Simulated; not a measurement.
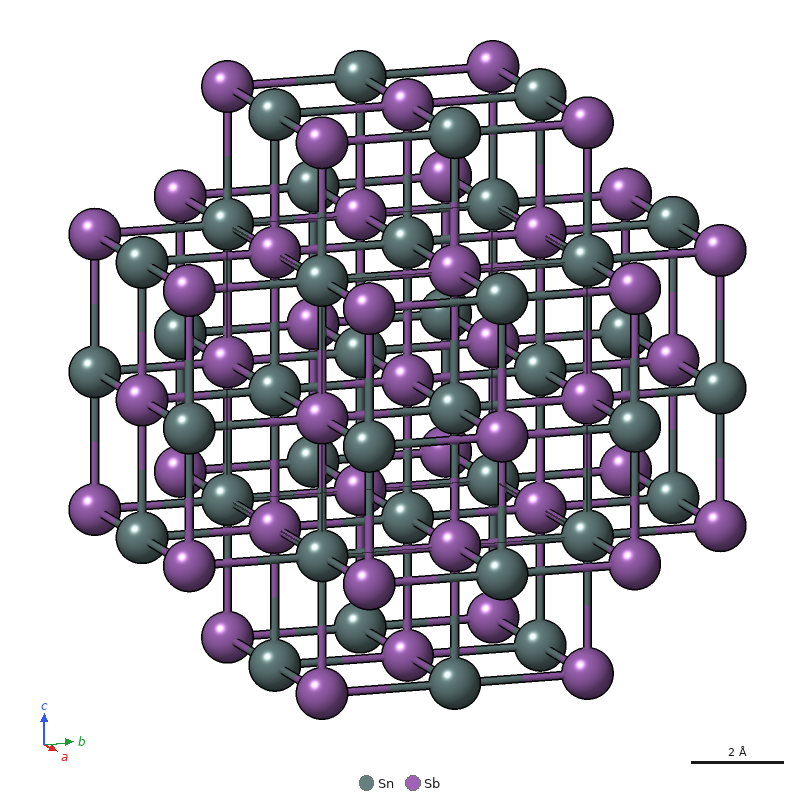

Ball-and-stick drawing of the structure, looking slightly off an axis. Thin lines show the conventional unit cell, with boundary atoms drawn in all their periodic places. Atoms just outside the outline that bond to atoms inside are added.

SnSb, rock salt (NaCl type), space group Fm-3m (No. 225), a = 6.190 Å, b = 6.190 Å, c = 6.190 Å, α = 90.00°, β = 90.00°, γ = 90.00°. The structure comes from a structure as deposited in the Crystallography Open Database. Earlier steps of the study may have refined or changed the cell and positions. It went into a calculation with the program.

This one geometry was computed with an electronic-structure code (DFT, plane waves, PAW) at four levels of theory: r2SCAN, LDA, PBE with spin-orbit coupling and PBE.

Which level gives the highest pressure at this volume, and what does that say about its equilibrium volume?

Highest: PBE with spin-orbit coupling (0.1 GPa) and PBE (0.0 GPa), which points to the largest equilibrium volume. Lowest, with the smallest volume: LDA (-3.9 GPa). Levels within 0.5 GPa of each other can't be told apart.

How does the band gap change with the level of theory?

All levels give a metal.

Collect the results in a table.

| level | cutoff (eV) | k-mesh of the run's cell | gap (eV) | pressure (GPa) |
| --- | --- | --- | --- | --- |
| r2SCAN | 500 | 12×12×12 | metal | -1.4 |
| LDA | 420 | 12×12×12 | metal | -3.9 |
| PBE with spin-orbit coupling | 420 | 12×12×12 | metal | 0.1 |
| PBE | 420 | 12×12×12 | metal | 0.0 |

Gaps are taken on the k-mesh or band path of each run.

Wall-clock times with 2 atoms in the input: LDA single point, 20 s; PBE single point, 21 s; r2SCAN single point, 32 s; PBE single point with spin-orbit coupling, 34 s. They ran on one thread of Intel Xeon Platinum 8375C (Ice Lake). Launch command: `dft run input.yaml --threads 1 --pin off --max-ram 2560MiB --backend cpu --events-out ev --progress --plain --runs-dir out`. This isn't a like-for-like benchmark. The hosts were shared with other jobs. The program was a development build.
